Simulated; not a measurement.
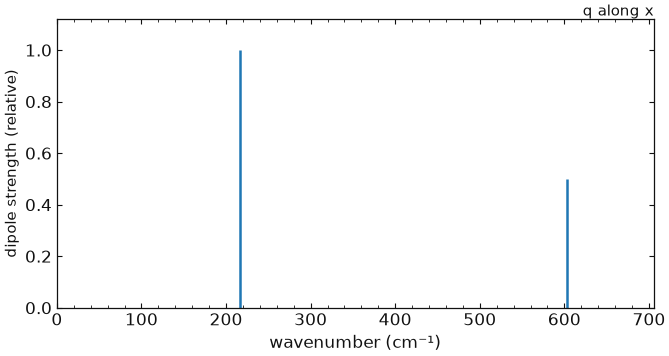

The figure shows the polar optical modes, transverse and longitudinal, approaching the zone centre along x for HfO₂, space group Fm-3m (No. 225). The spectrum is scaled to its strongest line.

Starting cell:
```
Hf O
1.0
     0.00000    2.54881    2.54881
     2.54881    0.00000    2.54881
     2.54881    2.54881    0.00000
Hf O
1 2
Direct
  0.00000 0.00000 0.00000
  0.25000 0.25000 0.25000
  0.75000 0.75000 0.75000
```

How it was computed, with an electronic-structure code: optical phonons of an insulator on the approach to the zone centre along x, y and z with the field of polar modes, imaginary frequencies are negative; plane waves with PAW datasets. Level: PBE, no spin polarisation.

wave cutoff 420 eV; k mesh 8×8×8; occupations fixed; pressure 0 GPa.

Question: Which of the stronger lines are transverse and which longitudinal?

Answer: The transverse (TO, twofold) lines lie at 216.0 and the longitudinal (LO) ones at 603.3 cm⁻¹, the same along x, y and z by the cubic symmetry.

The computed values:

```json
{"at": "x", "frequency (cm⁻¹)": "216.0", "degeneracy": "2", "dipole strength ((D/Å)²/amu)": "52.2"}
{"at": "x", "frequency (cm⁻¹)": "563.3", "degeneracy": "3", "dipole strength ((D/Å)²/amu)": "0"}
{"at": "x", "frequency (cm⁻¹)": "603.3", "degeneracy": "1", "dipole strength ((D/Å)²/amu)": "26.1"}
```

The PBE phonon run behind this took 26 s on one thread of Intel Xeon Platinum 8488C (Sapphire Rapids), with a peak memory of 0.66 GiB. Launch command: `dft run input.yaml --threads 1 --pin off --max-ram 3072MiB --backend cpu --events-out ev --progress --plain --runs-dir out`. The host was shared, so the time is rough. The program was a development build.
